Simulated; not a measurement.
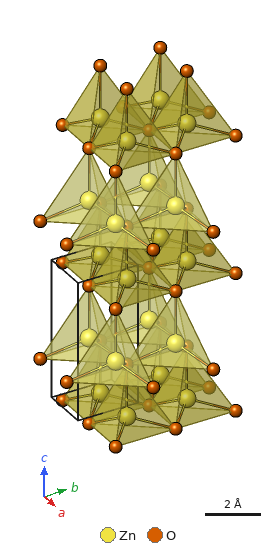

Reference structure: solid ZnO (set up in P6_3mc). A polyhedral model of the cell of the calculation, repeated 2 × 2 × 2 with one cell outlined, seen slightly off an axis.

Method: DFT PBEsol, scalar-relativistic, plane waves, PAW. (plane-wave cutoff 420 eV; k-point mesh 12 × 12 × 6; occupations gaussian; smearing width 0.02 eV; no spin polarisation)

Now this is done to it. Strain along c alone, +6.0 %, is applied. The other axes are held and the atoms relaxed.

### Predict the response.

Energy change: +28.3 meV per atom. The pressure goes from 0.0 to −7.6 GPa. The principal stresses (compression positive) are −12.6 GPa along c and −5.2 GPa across it. The gap on the k-mesh: 0.70 eV before, 0.52 eV after. The volume changes by +6.0 %, with a = b unchanged at 3.230 Å, c 5.214 → 5.527 Å (+6.0 %). The largest moves relative to the cell, 0.032 Å, are those of Zn and O atoms. By element the largest moves are O 0.032 Å, Zn 0.032 Å. Some distances before and after: O–Zn 1.971 → 2.004 to 2.031 Å. The space group stays P6_3mc (No. 186).

Drawn alike, the variant:

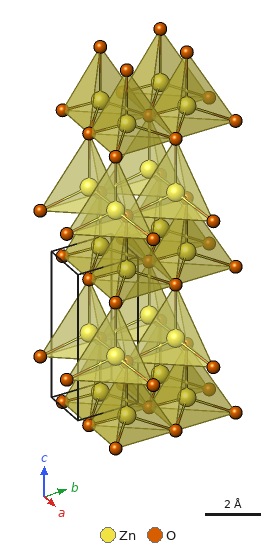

Wall times with 4 atoms in the input, where recorded: PBEsol single point, 5.9 s on one thread of Arm Neoverse V1; PBEsol relaxation, 28 s on one thread of Intel Xeon Platinum 8259CL (Skylake/Cascade Lake). Each time covers all that its run computed. The hosts were shared with other jobs. The program was a development build.
